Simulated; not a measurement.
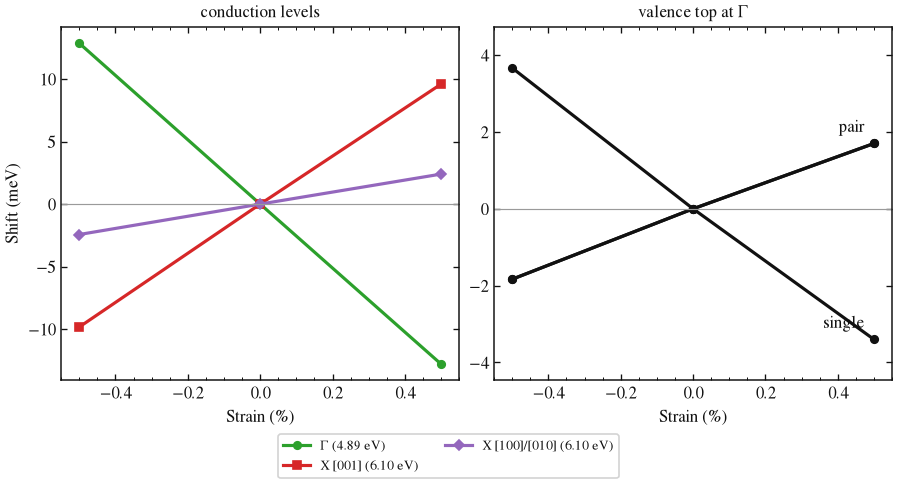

Shifts of the lowest conduction level at the points named, against the centre of the valence top at Γ (unstrained energies in the legend), and the splitting of that top about its centre. Directions are on the cubic axes.

System: rocksalt RbBr, space group Fm-3m, 2 atoms in the primitive cell, in a cell relaxed beforehand; cubic a = 6.923 Å. Here the cell is stretched along z by ±0.5 %, with x and y held, and the atoms are carried along without relaxing. r2SCAN, all-electron LAPW, no spin polarisation, no spin-orbit coupling, 6×6×6 k mesh, fixed occupations.

How fast does each conduction level move?

Answer. For each 1 % of strain: −26 meV at Γ, +19 meV at X [001] and +5 meV at X [100]/[010].

What shear deformation potential follows for the X levels?

Answer. For the X levels E[001] − E[100] = Ξu (εzz − εxx), and the splitting is +15 meV for 1 %, so Ξu = 1.5 eV.

How does the valence top split?

Answer. The threefold valence top splits at 11 meV for each 1 % of strain; under tension the single level lies below the pair. With E(single) − E(pair) = 3b (εzz − εxx), b = −0.35 eV.

Spin-orbit coupling is left out, which matters for Br. LDA, GGA and most meta-GGA functionals understate gaps. Spin-orbit coupling, left out here, splits this threefold top even without strain.

Time and hardware: 3 timed runs behind this (inputs of 2 atoms) took 8.5 to 12 s of wall time each, on one thread of Arm Neoverse V2. Launch command: `dft run input.yaml --threads 1 --pin off --max-ram 3072MiB --backend cpu --events-out ev --progress --plain --runs-dir out`. The hosts were shared, and the program was a development build.
